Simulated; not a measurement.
A periodic structure is given below.

```cif
data_structure
_symmetry_space_group_name_H-M 'P -6 m 2'
_symmetry_Int_Tables_number 187
_cell_length_a 2.5116
_cell_length_b 2.5116
_cell_length_c 13.5411
_cell_angle_alpha 90.000
_cell_angle_beta 90.000
_cell_angle_gamma 120.000
_cell_volume 73.97
loop_
_atom_site_label
_atom_site_type_symbol
_atom_site_symmetry_multiplicity
_atom_site_Wyckoff_symbol
_atom_site_fract_x
_atom_site_fract_y
_atom_site_fract_z
_atom_site_occupancy
C1 C 2 i 0.66667 0.33333 0.40526 1
C2 C 2 i 0.66667 0.33333 0.78783 1
C3 C 2 i 0.66667 0.33333 0.09655 1
C4 C 2 h 0.33333 0.66667 0.63347 1
C5 C 2 h 0.33333 0.66667 0.94219 1
C6 C 2 h 0.33333 0.66667 0.25090 1
```

Characterise the structure given above.

The element is carbon. Its lattice is primitive hexagonal, its space group P-6m2 (No. 187). The cell holds twelve atoms. With all contacts inside bonding distance counted, the coordination numbers are C 3 to 4 (mean 3.8). The contacts within bonding distance build C layers parallel to (001).

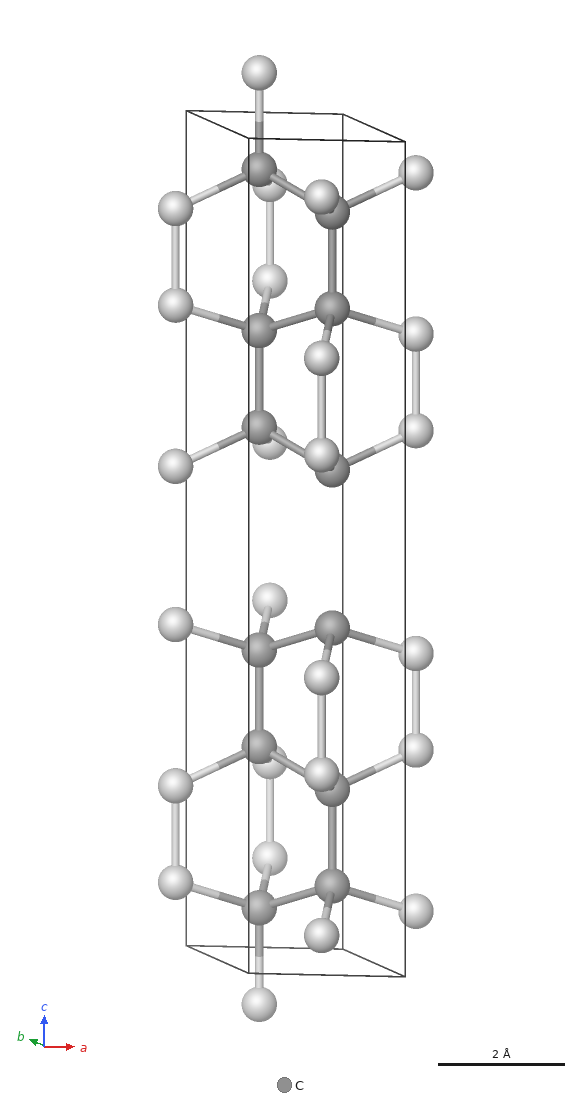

Ball-and-stick representation of a periodic structure, projected slightly off an axis. The edges of the conventional unit cell are marked. Atoms just outside the outline that bond to atoms inside are added, in fainter colours. Colours: carbon grey.

Its origin is an entry, possibly a prediction, of the Crystallography Open Database. The crystal was then opened or pressed together across a cut. The program was used for an electronic-structure calculation on it.

At this level of theory the run's own cell isn't at rest (stretched, at -7 GPa and forces up to 3.4 eV/Å), so its distances can differ from those at equilibrium, the more so the softer the solid.

Time and hardware: the PBE single point behind this (12 atoms in its input) took 2.8 s of wall time on 2 threads of Arm Neoverse V2, with a peak memory of 0.31 GiB. Command: `dft run input.yaml --threads 2 --pin off --max-ram 5120MiB --backend cpu --events-out ev --progress --plain --runs-dir out`. The host was shared, so the time is rough. The program was a development build.
